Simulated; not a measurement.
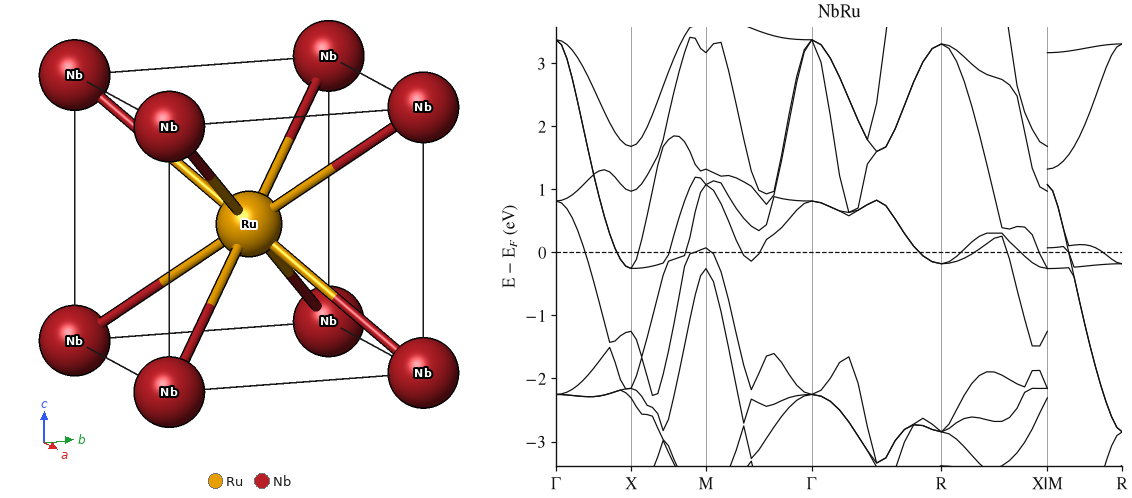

What does this figure show?

Band structure of CsCl-type NbRu, space group Pm-3m (No. 221), 2 atoms in the cell (cubic a = 3.184 Å), beside the structure. Method: LDA, built-in PAW, no spin polarisation, no spin-orbit coupling, 8×8×8 k mesh, 420 eV cutoff, Fermi-Dirac smearing of 0.05 eV. Energies are counted from the Fermi level.

A metal: bands cross the Fermi level along this path. At R the nearest levels lie 0.18 eV below and 3.31 eV above the Fermi level.

The PAW data sets were made with another functional. With so many states at the Fermi level a magnetic or distorted state may lie lower. The cell is at −14 GPa in this functional. Bands are joined in order of energy, so crossings between the computed points show as kinks or gaps.

Timing: the LDA band structure behind this (2 atoms in its input) took 2 s (wall time) on 2 threads of Arm Neoverse V1, with a peak memory of 0.29 GiB. The host was shared with other jobs. The program was a development build.
